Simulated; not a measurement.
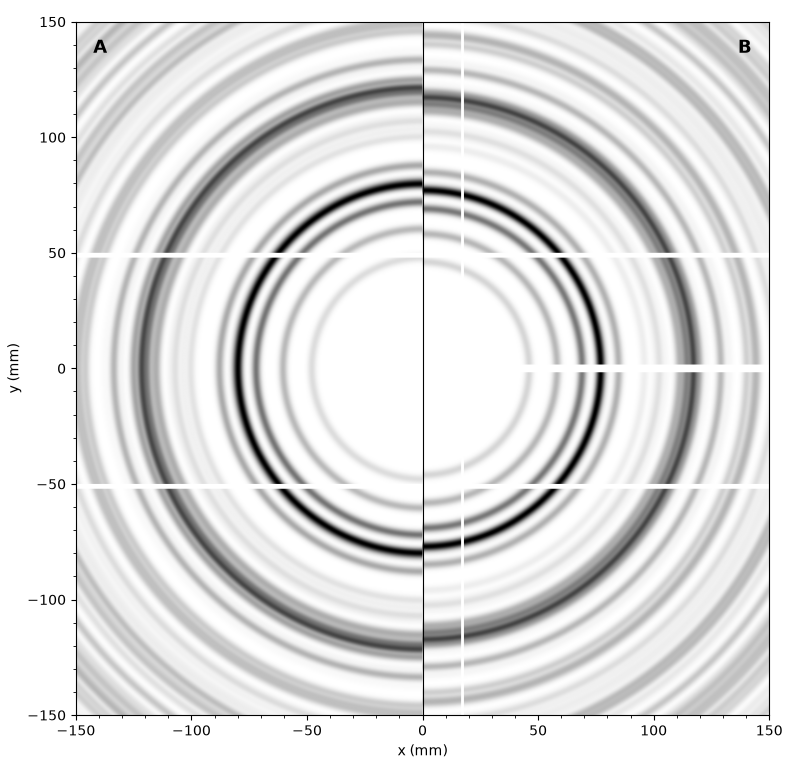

Simulated X-ray powder rings on a flat area detector normal to the beam: λ = 0.3100 Å, sample-to-detector distance 690 mm, axes in mm from the beam centre, beam polarised horizontally, for a fine-grained powder without texture. Kinematic intensities with B = 1.0 Å² for all atoms, without absorption; brightness goes as intensity to the power 0.6, clipped at the top. Reflections closer than the ring width show as one ring. The left and right halves show two different samples, each scaled to its strongest ring.

Both are Ge in P4_32_12, with cells of different size. Origins: A, the geometry relaxed with DFT, LDA (PW92), plane waves (420 eV) with PAW, scalar-relativistic; B, the end point of a relaxation with the program, DFT, RPBE, plane waves (420 eV) with PAW, scalar-relativistic.

**Which half has the larger cell, and by how much?**

Half B: the volume of B is 11.7 % larger than that of A, and a larger cell draws the rings inwards on average.
A: a = 5.855 Å, b = 5.855 Å, c = 6.933 Å, α = 90.00°, β = 90.00°, γ = 90.00°; 101 at 47.9 mm (d = 4.47 Å), 111 at 60.3 mm (d = 3.55 Å), 102 at 72.0 mm (d = 2.98 Å), 201 + 112 at 79.9 mm (d = 2.70 + 2.66 Å).
B: a = 6.053 Å, b = 6.053 Å, c = 7.249 Å, α = 90.00°, β = 90.00°, γ = 90.00°; 101 at 46.1 mm (d = 4.65 Å), 111 at 58.2 mm (d = 3.69 Å), 102 at 69.0 mm (d = 3.11 Å), 201 + 112 at 77.1 mm (d = 2.79 + 2.77 Å).

Of two timed runs behind this (inputs of 12 atoms), the shorter took 22 s of wall time and the longer 42 s, on 2 to 4 threads of Arm Neoverse V2 (where recorded). Of these: RPBE relaxation, 22 s on 4 threads. Some hosts were shared, so the times are rough. The program was a development build.
